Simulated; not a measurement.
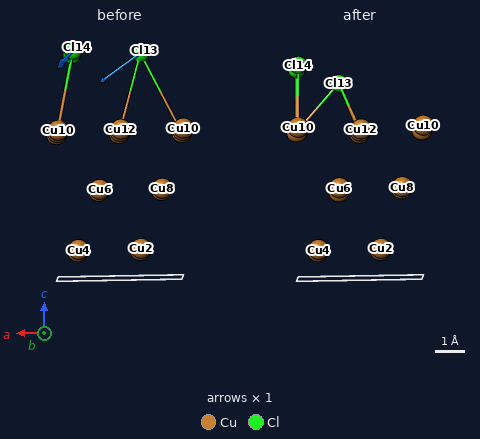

The structure of a slab of composition Cu$_{6}$Cl (cut from the Fm-3m phase) before (left) and after (right) a constrained relaxation, at one scale. The blue arrows give the displacements, at their true length.

Style: ball-and-stick. Shown: the cell of the calculation, outlined in the plane, without the vacuum, from a free direction.

Case: 1 Cl2 a cell, flat, over a hollow Cu-Cu-Cu site. The slab is the (1 1 1) face of Cu with Cl2 on it. 4 atoms are held fixed.

These are results of DFT PBE+D3(BJ), scalar-relativistic, plane waves, PAW, not measurements. Settings: plane-wave cutoff 420 eV; k-point mesh 4 × 4 × 1; occupations gaussian; smearing width 0.1 eV; no spin polarisation; dipole correction; atoms relaxed in a fixed cell; force threshold 0.04 eV/Å; at most 100 steps.

> What changed between the two?

The largest move is that of a Cl atom, 1.80 Å at 54° to the normal (−c side). By element the largest moves are Cl 1.80 Å, Cu 0.10 Å. The lattice vectors keep their values. Among the contacts that change: Cl–Cu 4.024 → 2.267 Å, Cl–Cl 1.998 → 2.964 Å, Cl–Cu 3.138 → 2.267 Å, Cl–Cu 2.842 → 2.190 Å. New near contacts form: Cl–Cu (4.02 → 2.27 Å). Near contacts open: Cl–Cl (2.00 → 2.96 Å). The energy falls by 2.140 eV per cell of the calculation in 18 accepted moves (20 points after the start). Largest force component left free by the constraints: 2.3 eV/Å at the start, 0.0013 eV/Å at the end. 2 steps only repeated the SCF at the same geometry. The forces were under the threshold at step 16 (counted from 0), but the run went on from there. The run took 18 min on 4 threads of Arm Neoverse N1, with other jobs on the host, peak memory 2 GiB.

Limits of the set-up: the periodic images lie only 5.0 Å apart, so the values are limited by the cell's size.
